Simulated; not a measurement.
# Run report: CrW$_{7}$S$_{16}$, single-point calculation (part 1 of 2)

The run: single-point calculation of CrW$_{7}$S$_{16}$ (defect cell, 24 atoms in the cell). Method and program: DFT, PBE, dispersion d3bj, plane waves, PAW, spin-polarised.

The structure derives from a Materials Project entry.

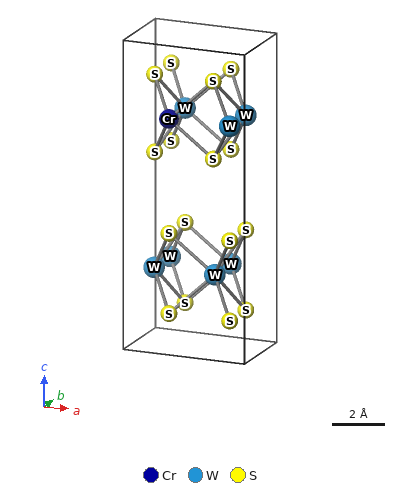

The structure (ball-and-stick view of the cell of the calculation, seen slightly off an axis). An atom can appear more than once, as a periodic image. Near neighbours in the periodic cell (some may lie outside the picture): Cr has 6 S at 2.33 Å; W has 6 S at 2.40 to 2.41 Å; S has 3 W at 2.41 Å; S has 1 Cr at 2.33 Å and 2 W at 2.40 Å.

**Summary**

| quantity | value |
| --- | --- |
| outcome | converged |
| electrons treated | 208 |
| free energy | −90533.4027 eV |
| Fermi energy | 11.980 eV |
| gap on the k-point mesh | 0.70 eV |
| net moment of the cell | 0.00 μB |
| integrated absolute moment | 0.00 μB |
| largest force (length of the vector) | 0.001 eV/Å |
| hardware | 4 threads of AMD EPYC (Zen 3), 64 GiB of memory available, shared host |
| wall time | 79 s (CPU time 5.1 min) |
| peak memory | 1.5 GiB |

Settings noted for this run: scf.occupations.method set to cold (from gaussian); scf.occupations.width set to 0.1 (from 0.01). Warnings of the run: starting moments were lost or changed; no lower state was ruled out; the structure was made exactly symmetric. Semilocal DFT without U tends to delocalise the d electrons of such compounds and to underestimate the gap. Spin–orbit coupling is left out, which matters for W.

**Input file**
```yaml
crystal:
  lattice:
    - [-6.3082356461, 0.0, 0.0]
    - [3.154117823, -5.4630923225, 0.0]
    - [0.0, 0.0, 12.1452389668]
  atoms:
    - { symbol: Cr, position: [0.3333502492, 0.1655872355, 0.7498631795], spin: 3.0 }
    - { symbol: W, position: [0.3332300634, 0.6655291143, 0.7498639319] }
    - { symbol: W, position: [0.8334085814, 0.1657106706, 0.7498630446] }
    - { symbol: W, position: [0.8334047374, 0.6655302382, 0.7498624398] }
    - { symbol: W, position: [0.1669347225, 0.3316454518, 0.2498567762] }
    - { symbol: W, position: [0.1669367417, 0.8317110466, 0.2498569377] }
    - { symbol: W, position: [0.6668648083, 0.3316416815, 0.2498566914] }
    - { symbol: W, position: [0.6669080564, 0.8316641156, 0.2498570057] }
    - { symbol: S, position: [0.3335768549, 0.1649984268, 0.120216754] }
    - { symbol: S, position: [0.3334105616, 0.6649137792, 0.1200849854] }
    - { symbol: S, position: [0.8336616994, 0.1651641332, 0.1200870349] }
    - { symbol: S, position: [0.8336624991, 0.6649144273, 0.1200858951] }
    - { symbol: S, position: [0.1720042607, 0.3269321863, 0.6241461221] }
    - { symbol: S, position: [0.1719973298, 0.8428875858, 0.6241440117] }
    - { symbol: S, position: [0.6560419779, 0.3269368734, 0.6241437128] }
    - { symbol: S, position: [0.6666806018, 0.8322569711, 0.6202278389] }
    - { symbol: S, position: [0.3335772842, 0.1649990265, 0.3794971626] }
    - { symbol: S, position: [0.3334106879, 0.6649138451, 0.3796293453] }
    - { symbol: S, position: [0.833661672, 0.1651647302, 0.3796270783] }
    - { symbol: S, position: [0.8336621715, 0.6649141303, 0.3796279557] }
    - { symbol: S, position: [0.1720011449, 0.3269389474, 0.8755849318] }
    - { symbol: S, position: [0.1719995845, 0.8428978882, 0.8755786445] }
    - { symbol: S, position: [0.6560433746, 0.3269422002, 0.8755820548] }
    - { symbol: S, position: [0.6666824021, 0.8322591569, 0.8794975544] }
  host:
    lattice:
      - [3.154117823, 0.0, 0.0]
      - [-1.5770589115, 2.7315461613, 0.0]
      - [0.0, 0.0, 12.1452389668]
    atoms:
      - { symbol: W, position: [0.3333333333, 0.6666666667, 0.7498541533] }
      - { symbol: W, position: [0.6666666667, 0.3333333333, 0.2501458467] }
      - { symbol: S, position: [0.3333333333, 0.6666666667, 0.1204864599] }
      - { symbol: S, position: [0.6666666667, 0.3333333333, 0.6201982712] }
      - { symbol: S, position: [0.3333333333, 0.6666666667, 0.3798017288] }
      - { symbol: S, position: [0.6666666667, 0.3333333333, 0.8795135401] }
basis:
  ecutwfc: 420
  xc_grid: 2
kpoints:
  mp_grid: { grid: [3, 3, 2], shift: [0.0, 0.0, 0.5] }
hamiltonian:
  xc: pbe
  dispersion: d3bj
scf:
  occupations: { method: cold, width: 0.1 }
output:
  forces: true
  eigenvalues: true
magnetization:
  spin_polarized: true
```

Launch command:
```bash
dft run input.yaml --threads 4 --pin off --max-ram 10240MiB --backend cpu --events-out ev --progress --plain --runs-dir out
```

**The program's output**
```
Warning: the atoms were moved onto the symmetric positions of the space group found under crystal.symmetry.tolerance 1.0e-5 (fractional; no operation is sought that the atoms, as they stand in a round, miss by more than twice it, and no atom is moved by as much as it), and the run uses the moved positions. Before a round's move an operation carried an atom to 1.44e-4 Å from where it should land, the largest such distance. Atom 12 (counting from 0) moved farthest, by 7.21e-5 Å; the longest move in fractions of the cell, of whichever atom, is 0.66 of the tolerance, in 1 round. To run the atoms as typed, lower crystal.symmetry.tolerance until the operations that they miss are no longer found, or set crystal.symmetry.detect: false (a key that needs symmetry detection or time reversal refuses this as the deck is read). The positions used, in the order of the run's atom list: position: [0.3333502492, 0.1655872355, 0.7498600453791666]; position: [0.3332300634, 0.6655291143, 0.7498600453791666]; position: [0.8334085814, 0.1657106706, 0.7498600453791666]; position: [0.8334047374, 0.6655302382, 0.7498600453791666]; position: [0.1669347225, 0.3316454518, 0.24986004537916667]; position: [0.1669367417, 0.8317110466, 0.24986004537916667]; position: [0.6668648083, 0.3316416815, 0.24986004537916667]; position: [0.6669080564, 0.8316641156, 0.24986004537916667]; position: [0.33357706955, 0.16499872664999998, 0.12021984107916667]; position: [0.33341062475, 0.66491381215, 0.12008786542916668]; position: [0.8336616857, 0.1651644317, 0.12009002367916667]; position: [0.8336623353, 0.6649142788, 0.12008901507916665]; position: [0.17200270280000002, 0.32693556685, 0.6241406405291666]; position: [0.17199845715, 0.842892737, 0.6241427289791667]; position: [0.65604267625, 0.3269395368, 0.6241408743791667]; position: [0.66668150195, 0.8322580639999999, 0.6202251876291667]; position: [0.33357706955, 0.16499872664999998, 0.3795002496791667]; position: [0.33341062475, 0.66491381215, 0.37963222532916663]; position: [0.8336616857, 0.1651644317, 0.37963006707916663]; position: [0.8336623353, 0.6649142788, 0.37963107567916665]; position: [0.17200270280000002, 0.32693556685, 0.8755794502291666]; position: [0.17199845715, 0.842892737, 0.8755773617791667]; position: [0.65604267625, 0.3269395368, 0.8755792163791666]; position: [0.66668150195, 0.8322580639999999, 0.8794949031291667];
Engine: dft, x86_64-unknown-linux-gnu
Pseudopotentials: kind: paw
Pseudopotential: Cr, paw, valence charge 14, recommended cutoff 420 eV (normal), Cr.paw
Pseudopotential: W, paw, valence charge 14, recommended cutoff 420 eV (normal), W.paw
Pseudopotential: S, paw, valence charge 6, recommended cutoff 420 eV (normal), S.paw
Functional definition: PBE
  parameter kappa = 0.804
  parameter beta = 0.06672455060314922
  exchange = pbe_x(kappa = kappa, mu = beta*pi^2/3)
  correlation = pbe_c(beta = beta)
Crystal: 24 atoms, lattice volume = 418.555 Å³
Basis set: ecut = 420 eV, 8237 PW (Γ), exchange–correlation on 90×90×180 points (8 copies of the dense FFT grid, shifted against one another)
Bands: 130, of which v1, the nominal top of the filled ones, is band 104 counted from 1 (103 counted from 0)
Symmetry: 2 space group operations
Space group: Pm (ITA 6), of the structure as read, at distance tolerance 7.5e-5 Å
Magnetic group: BNS 6.18 (UNI 25), of the structure as read, at distance tolerance 7.5e-5 Å
k-points: 5 of 18 (time reversal used)
Non-local potential: Cr, projectors of the file, l = 0: 3, l = 1: 2, l = 2: 3, l = 3: 1
Non-local potential: W, projectors of the file, l = 0: 3, l = 1: 2, l = 2: 2, l = 3: 1
Non-local potential: S, projectors of the file, l = 0: 2, l = 1: 2, l = 2: 2
PAW form: soft (Blöchl's): semilocal exchange-correlation on the pseudo side does not see the compensation charge
PAW one-centre angular grid: Cr, 590 points (default); XC on 64 Gauss nodes
PAW one-centre angular grid: W, 590 points (default); XC on 64 Gauss nodes
PAW one-centre angular grid: S, 110 points (default); XC on 64 Gauss nodes
Starting moments: Σ|m| = 3 μB on 1 of 24 sites
Initial wavefunctions: pseudopotential atomic-orbital guess
Functional: x = pbe(κ = 0.804, μ = 0.2195149727645171), c = pbe(β = 0.06672455060314922)
SCF iter   1: F=—  HF=-90540.008889 eV  |F-HF|=—  |Δ(HF+E_count)|=         —  Δρ=3.39e-2 (↑3.39e-2 ↓3.35e-2)  dr2=8.73e1  dr2_m=6.81e-2  M=2.728 μB ∫|m|=2.881 μB  β_m=0.30  ethr=3.10e-3  ⟨swp⟩=6.0  Hψ=5260  notcnv=0
Mixer restart at iter 1: flushing history
preconditioner: auto → Resta (q_TF=auto, 2.428 Å⁻¹)  ε∞=7.4  [insulator: Δε(μ)=0.198 eV  Ē_g=8.605 eV  σ=0.100 eV  W_gap=0.59  n_scr=110 (ndim 8)  ℏωp=21.8 eV  f_vac=0.000  D(μ)=14.87/eV (n_scr^D=134)  ε∞_Penn≈7.4]
spin=Collinear: Resta preconditioning applied to the charge; magnetization (m = ρ↑ − ρ↓) channel mixes plain (no charge-response kernel on spin).
SCF iter   2: F=—  HF=-90536.293072 eV  |F-HF|=—  |Δ(HF+E_count)|=    3.72e0  Δρ=4.20e-2 (↑4.20e-2 ↓3.13e-2)  dr2=7.43e0  dr2_m=3.96e0  M=0.040 μB ∫|m|=1.023 μB  β_m=0.32  ethr=3.10e-3  ⟨swp⟩=3.0  Hψ=2612  notcnv=0  defer=177
SCF iter   3: F=—  HF=-90534.585201 eV  |F-HF|=—  |Δ(HF+E_count)|=    1.71e0  Δρ=2.70e-2 (↑2.70e-2 ↓2.38e-2)  dr2=3.69e0  dr2_m=1.94e0  M=0.033 μB ∫|m|=0.929 μB  β_m=0.32  ethr=3.10e-3  ⟨swp⟩=2.1  Hψ=1627  notcnv=0  defer=195
SCF iter   4: F=—  HF=-90533.755557 eV  |F-HF|=—  |Δ(HF+E_count)|=   8.30e-1  Δρ=1.78e-2 (↑1.78e-2 ↓1.19e-2)  dr2=1.29e0  dr2_m=6.43e-1  M=0.002 μB ∫|m|=0.667 μB  β_m=0.51  ethr=1.77e-3  ⟨swp⟩=2.0  Hψ=1460  notcnv=0  defer=196
SCF iter   5: F=—  HF=-90533.398904 eV  |F-HF|=—  |Δ(HF+E_count)|=   3.57e-1  Δρ=2.03e-3 (↑2.03e-3 ↓1.83e-3)  dr2=7.84e-2  dr2_m=4.03e-3  M=0.000 μB ∫|m|=0.320 μB  β_m=0.72  ethr=6.19e-4  ⟨swp⟩=2.6  Hψ=2443  notcnv=0  defer=196
SCF iter   6: F=—  HF=-90533.401040 eV  |F-HF|=—  |Δ(HF+E_count)|=   2.14e-3  Δρ=1.49e-3 (↑1.49e-3 ↓5.58e-4)  dr2=3.05e-2  dr2_m=1.50e-3  M=0.000 μB ∫|m|=0.161 μB  β_m=0.73  ethr=3.77e-5  ⟨swp⟩=2.0  Hψ=2408  notcnv=0  defer=203
SCF iter   7: F=—  HF=-90533.399918 eV  |F-HF|=—  |Δ(HF+E_count)|=   1.12e-3  Δρ=1.01e-3 (↑7.08e-4 ↓1.01e-3)  dr2=1.56e-2  dr2_m=1.37e-4  M=0.000 μB ∫|m|=0.060 μB  β_m=0.77  ethr=1.47e-5  ⟨swp⟩=2.0  Hψ=2316  notcnv=0  defer=209
SCF iter   8: F=—  HF=-90533.402354 eV  |F-HF|=—  |Δ(HF+E_count)|=   2.44e-3  Δρ=4.64e-4 (↑3.20e-4 ↓4.64e-4)  dr2=3.82e-3  dr2_m=5.43e-5  M=0.000 μB ∫|m|=0.045 μB  β_m=0.88  ethr=7.51e-6  ⟨swp⟩=2.0  Hψ=1532  notcnv=0  defer=209
SCF iter   9: F=—  HF=-90533.402834 eV  |F-HF|=—  |Δ(HF+E_count)|=   4.81e-4  Δρ=1.30e-4 (↑1.30e-4 ↓1.14e-4)  dr2=9.15e-4  dr2_m=7.54e-6  M=0.000 μB ∫|m|=0.016 μB  β_m=0.86  ethr=1.84e-6  ⟨swp⟩=2.0  Hψ=1971  notcnv=0  defer=209
SCF iter  10: F=—  HF=-90533.402690 eV  |F-HF|=—  |Δ(HF+E_count)|=   1.45e-4  Δρ=1.34e-4 (↑5.58e-5 ↓1.34e-4)  dr2=1.85e-4  dr2_m=8.39e-6  M=-0.000 μB ∫|m|=0.005 μB  β_m=0.89  ethr=4.40e-7  ⟨swp⟩=2.0  Hψ=2270  notcnv=0  defer=209
SCF iter  11: F=—  HF=-90533.402679 eV  |F-HF|=—  |Δ(HF+E_count)|=         —  Δρ=7.32e-5 (↑5.28e-5 ↓7.32e-5)  dr2=1.02e-4  dr2_m=4.53e-7  M=-0.000 μB ∫|m|=0.003 μB  β_m=0.89  ethr=8.89e-8  ⟨swp⟩=2.0  Hψ=1595  notcnv=0  defer=209
Mixer restart at iter 11: flushing history
iteration 11: the input's own smearing fills from here on; a Gaussian of 0.1 eV has filled iterations ahead of it
SCF iter  12: F=—  HF=-90533.402928 eV  |F-HF|=—  |Δ(HF+E_count)|=   2.51e-4  S|Δr|=   3.77e-6  Δρ=4.54e-4 (↑4.54e-4 ↓4.39e-4)  dr2=4.97e-3  dr2_m=2.09e-7  M=-0.000 μB ∫|m|=0.002 μB  β_m=0.50  ethr=4.91e-8  ⟨swp⟩=2.2  Hψ=2077  notcnv=0  defer=209  recentre
SCF iter  13: F=—  HF=-90533.402675 eV  |F-HF|=—  |Δ(HF+E_count)|=   2.56e-4  S|Δr|=   3.89e-6  Δρ=3.03e-5 (↑1.48e-5 ↓3.03e-5)  dr2=1.57e-5  dr2_m=2.93e-7  M=-0.000 μB ∫|m|=0.003 μB  β_m=0.75  ethr=4.91e-8  ⟨swp⟩=2.2  Hψ=2065  notcnv=0  defer=209
SCF iter  14: F=—  HF=-90533.402673 eV  |F-HF|=—  |Δ(HF+E_count)|=   1.99e-6  S|Δr|=   2.91e-7  Δρ=1.51e-5 (↑1.15e-5 ↓1.51e-5)  dr2=7.40e-6  dr2_m=9.69e-8  M=-0.000 μB ∫|m|=0.002 μB  β_m=0.61  ethr=7.56e-9  ⟨swp⟩=2.0  Hψ=1594  notcnv=0  defer=209
SCF iter  15: F=—  HF=-90533.402672 eV  |F-HF|=—  |Δ(HF+E_count)|=   6.70e-7  S|Δr|=   4.01e-7  Δρ=1.04e-5 (↑4.87e-6 ↓1.04e-5)  dr2=1.57e-6  dr2_m=3.21e-8  M=-0.000 μB ∫|m|=0.001 μB  β_m=0.63  ethr=3.56e-9  ⟨swp⟩=2.0  Hψ=1626  notcnv=0  defer=209
SCF iter  16: F=—  HF=-90533.402672 eV  |F-HF|=—  |Δ(HF+E_count)|=   3.78e-8  S|Δr|=   1.09e-8  Δρ=3.55e-6 (↑1.32e-6 ↓3.55e-6)  dr2=9.50e-8  dr2_m=1.61e-8  M=-0.000 μB ∫|m|=0.001 μB  β_m=0.71  ethr=4.81e-11  ⟨swp⟩=10.8  Hψ=6626  notcnv=0
SCF iter  17: F=—  HF=-90533.402672 eV  |F-HF|=—  |Δ(HF+E_count)|=   1.94e-8  S|Δr|=   5.78e-8  Δρ=3.69e-6 (↑3.69e-6 ↓1.19e-6)  dr2=1.45e-7  dr2_m=7.21e-9  M=-0.000 μB ∫|m|=0.000 μB  β_m=0.76  ethr=4.57e-11  ⟨swp⟩=4.0  Hψ=3402  notcnv=0
SCF iter  18: F=—  HF=-90533.402672 eV  |F-HF|=—  |Δ(HF+E_count)|=   1.91e-9  S|Δr|=   8.42e-9  Δρ=2.48e-6 (↑2.48e-6 ↓9.38e-7)  dr2=7.59e-8  dr2_m=2.50e-9  M=-0.000 μB ∫|m|=0.000 μB  β_m=0.77  ethr=4.57e-11  ⟨swp⟩=2.0  Hψ=3209  notcnv=0
SCF iter  19: F=—  HF=-90533.402672 eV  |F-HF|=—  |Δ(HF+E_count)|=   2.05e-9  S|Δr|=   5.02e-9  Δρ=4.95e-7 (↑2.32e-7 ↓4.95e-7)  dr2=2.95e-9  dr2_m=2.08e-10  M=-0.000 μB ∫|m|=0.000 μB  β_m=0.78  ethr=3.65e-11  ⟨swp⟩=3.0  Hψ=2825  notcnv=0
SCF iter  20: F=-90533.402672 eV  HF=-90533.402672 eV  |F-HF|=2.07e-9  |Δ(HF+E_count)|=  2.62e-10  S|Δr|=   4.38e-9  Δρ=3.69e-7 (↑2.29e-7 ↓3.69e-7)  dr2=2.35e-9  dr2_m=2.27e-11  M=-0.000 μB ∫|m|=0.000 μB  β_m=0.72  ethr=1.42e-12  ⟨swp⟩=2.2  Hψ=2352  notcnv=0
Mixer restart at iter 20: flushing history
SCF iter  21: F=—  HF=-90533.402684 eV  |F-HF|=—  |Δ(HF+E_count)|=         —  Δρ=1.99e-7 (↑1.99e-7 ↓1.57e-7)  dr2=7.88e-10  dr2_m=2.69e-12  M=-0.000 μB ∫|m|=0.000 μB  β_m=0.72  ethr=1.13e-12  ⟨swp⟩=2.0  Hψ=1430  notcnv=0
SCF iter  22: F=-90533.402684 eV  HF=-90533.402684 eV  |F-HF|=2.13e-8  |Δ(HF+E_count)|=   1.15e-9  S|Δr|=  5.34e-10  Δρ=9.55e-7 (↑9.22e-7 ↓9.55e-7)  dr2=2.19e-8  dr2_m=1.21e-12  M=-0.000 μB ∫|m|=0.000 μB  ethr=1.00e-12  ⟨swp⟩=2.2  Hψ=2312  notcnv=0
SCF 1 converged in 22 iterations: F = -90533.402684 eV  dr2 = 2.19e-8
  greatest PAW one-centre occupation: 1.000 electrons in one spin orbital (limit 2), on the Cr atom at site 0 (counted from 0), in its partial waves of l = 0
```

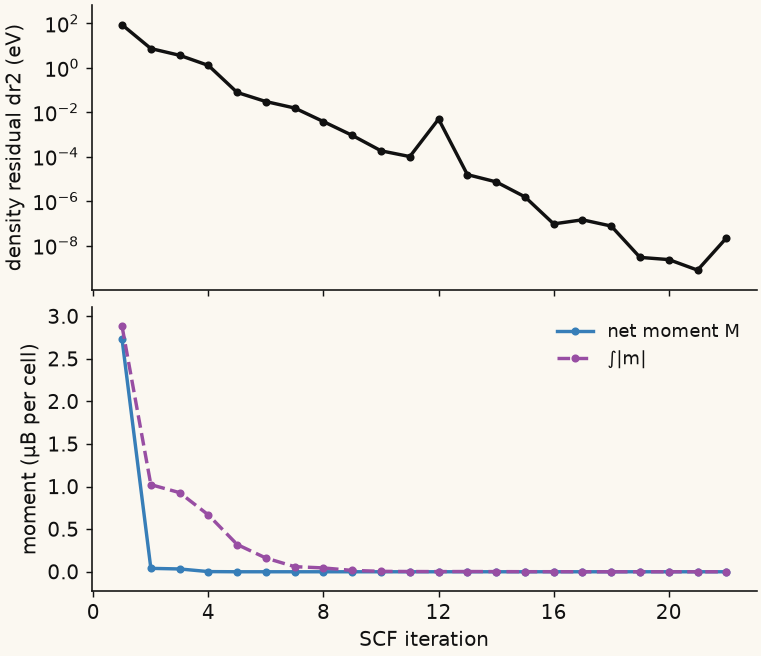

Convergence of the self-consistent field: density residual dr2 and magnetic moment against the SCF iteration. The residual falls unevenly and jumps up by a factor of two or more 2 times on the way down. The net moment goes from 2.7 to 0.0 μB per cell, and ∫|m| falls to zero.
